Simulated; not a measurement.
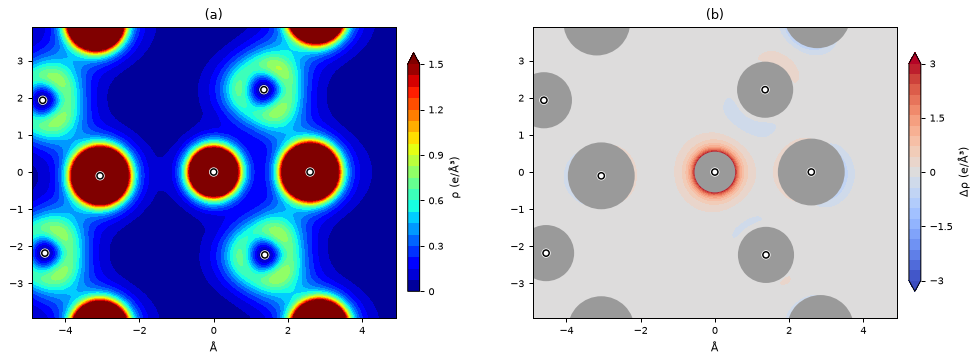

A point defect in InP, in a 54-site supercell (relaxed): (a) valence pseudo-density and (b) its difference from the perfect crystal, on a plane through the defect site (centre) and two of its neighbours; periodic copies of the defect may show near the edges. Circles mark nuclei; grey discs cover the cores in (b).

Host space group F-43m; k mesh 1×1×1 (Γ alone, too coarse to place levels well against the band edges), Gaussian smearing of 0.05 eV; spin-polarised. The defect started at one place with small seeded moments; other sites and spin states weren't tried.

Theory: DFT PBE, scalar-relativistic, plane waves, PAW.

Q: Which defect is it: interstitial Li, interstitial F or interstitial H?

A: Interstitial F: the cell holds an extra atom off the host sites. Counted by group (filled d shells left out), the cell holds 7 valence electrons more than the perfect one, and no moment. The electron count is odd, yet no moment remains: both spins share partly filled bands (by smearing, or filled at some k-points only), which isn't shown to be the ground state.

Run times: 3 timed runs behind this (inputs of 54 to 55 atoms) took 8.7 s to 3 min of wall time each, on 8 threads of Intel Xeon Platinum 8259CL (Skylake/Cascade Lake). The machines were shared, so the times are rough. The program was a development build.
